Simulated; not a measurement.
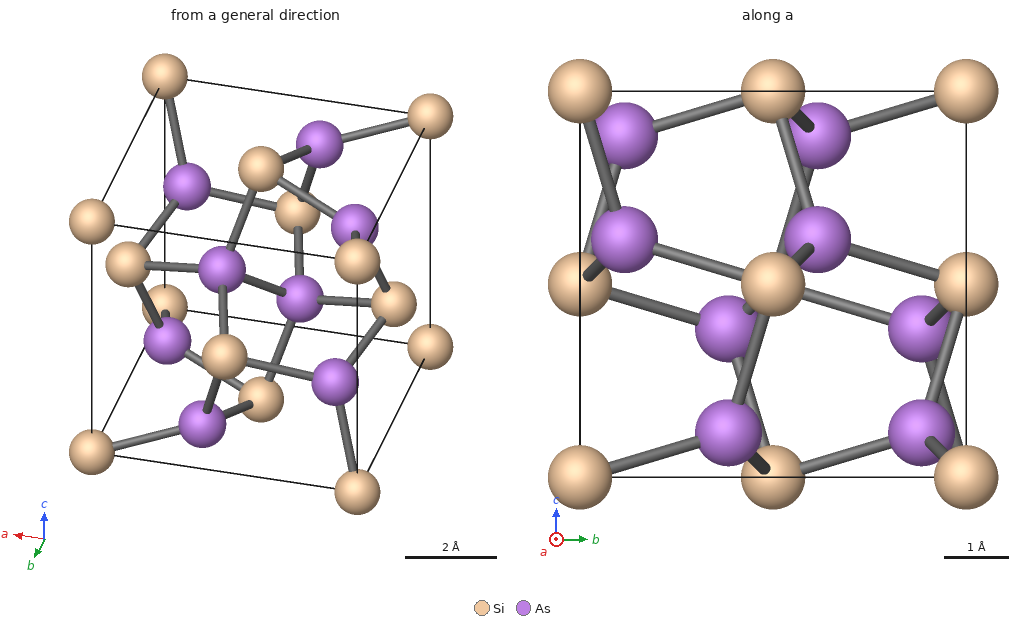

The crystal in a ball-and-stick representation, seen from a general direction and along the a axis. The lines enclose the conventional unit cell; boundary atoms appear with their images.

### Count the atoms and give the formula.

SiAs$_{2}$. The cell holds 4 Si, 8 As, counting shared atoms by their share.

### What are the crystal system and the lattice centring?

Primitive cubic.

### Identify the space group.

Pa-3 (No. 205), with Si on 4a and As on 8c.

### Give the prototype.

Pyrite.

### What is As bonded to?

Each As has three Si and one As in a distorted tetrahedral arrangement (about 2.6 Å to Si, 2.4 Å to As).

### How do the bonded atoms link up through the crystal?

The bonds build a three-dimensional framework.

The initial geometry was a structure as deposited in the Crystallography Open Database. The structure drawn was relaxed with DFT PBE, scalar-relativistic, plane waves, PAW.

Time and hardware: the PBE cell relaxation behind this (12 atoms in its input) took 2.8 min on one thread of Intel Xeon at 2.7 GHz, with a peak memory of 0.7 GiB. The host was shared, so the time is rough. The program was a development build.
